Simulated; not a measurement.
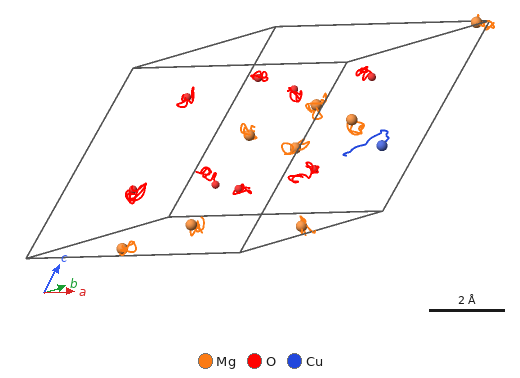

Molecular dynamics of MgO with an interstitial Cu (17 atoms in the cell, charge +1), 300 fs long. It starts from the last geometry of an earlier run, with fresh velocities. Lines trace each atom's path, in the colour of its element; spheres stand at the starting positions. Seen from a free direction in the reduced simulation cell.

Method: DFT PBE, scalar-relativistic, plane waves, PAW. Settings: plane-wave cutoff 420 eV; k-point mesh 2 × 2 × 2; Fermi-Dirac smearing 0.02 eV; low-accuracy preset; constant energy (NVE); velocities drawn for 1680 K; time step 1 fs.

The input:
```yaml
accuracy: low
crystal:
  lattice:
    - [0.0, 4.1655, 4.1655]
    - [4.1655, 0.0, 4.1655]
    - [4.1655, 4.1655, 0.0]
  atoms:
    - { symbol: Mg, position: [-0.04887599, -0.01640019, -0.00400214] }
    - { symbol: O, position: [0.15772938, 0.29369102, 0.29348612] }
    - { symbol: Mg, position: [-0.04661253, 0.05484887, 0.5386407] }
    - { symbol: O, position: [0.19799369, 0.24117625, 0.78860766] }
    - { symbol: Mg, position: [-0.05742523, 0.49263559, 0.03277115] }
    - { symbol: O, position: [0.28744852, 0.73259682, 0.21897802] }
    - { symbol: Mg, position: [-0.07362717, 0.44056144, 0.60414219] }
    - { symbol: O, position: [0.20010008, 0.74079524, 0.78061412] }
    - { symbol: Mg, position: [0.41812197, 0.02235629, 0.03338933] }
    - { symbol: O, position: [0.68510547, 0.24384112, 0.2915435] }
    - { symbol: Mg, position: [0.40864773, -0.01233727, 0.57877182] }
    - { symbol: O, position: [0.6854836, 0.23951933, 0.81522955] }
    - { symbol: Mg, position: [0.44837998, 0.43410295, 0.06842601] }
    - { symbol: O, position: [0.6921183, 0.76943391, 0.28126739] }
    - { symbol: Mg, position: [0.44562856, 0.50308831, 0.52439187] }
    - { symbol: O, position: [0.73691515, 0.74231433, 0.76841792] }
    - { symbol: Cu, position: [0.91293714, 0.84003242, 0.38097279] }
total_charge: 1
basis:
  ecutwfc: 420.0
kpoints:
  mp_grid: { grid: [2, 2, 2] }
hamiltonian:
  xc: pbe
scf:
  occupations: { method: fermi_dirac, width: 0.02 }
  lower_state_search: "off"
md:
  timestep: 1
  n_steps: 300
  ensemble: nve
  temperature: 1680.0
  initial_velocities: maxwell_boltzmann
  seed: 119325
```

Run as
```bash
dft run input.yaml --threads 1 --pin off --max-ram 3072MiB --backend cpu --events-out ev --progress --plain --runs-dir out
```

### How do the atoms move?

In the second half of the run the atoms are, in the root-mean-square, this far from where they began (common drift taken out): Cu 0.92 Å, O 0.35 Å, Mg 0.33 Å. Against the typical shortest distance between atoms in the first frame, about 1.9 Å these are large excursions, but over 300 fs one can't yet tell strong vibration from the start of diffusion. Over the second half the temperature averages 1286 K (spread ±176 K). The potential energy is still drifting at the end, so the run hasn't reached equilibrium. The potential energy in the second half lies on average 48.0 meV per atom above the first frame. The total energy stays between −0.1 and 0.21 meV per atom of its start. A straight-line fit has a slope that amounts to +0.0014 meV per atom over 300 fs (under 0.1 % of the mean kinetic energy), and the ripple about it is 0.3 % of the kinetic energy's fluctuation. With a drift under 2 % and a ripple under 7 %, the integration is accurate.

Limits of the set-up: the program's low-accuracy preset was used; the periodic images lie only 5.9 Å apart, so the values are limited by the cell's size; the cell is charged, on a uniform background, and energies carry no finite-size correction.

The run took 13 min on 1 thread of Intel(R) Xeon(R) Platinum 8559C (Emerald Rapids) (shared host), peak memory 0.55 GiB.
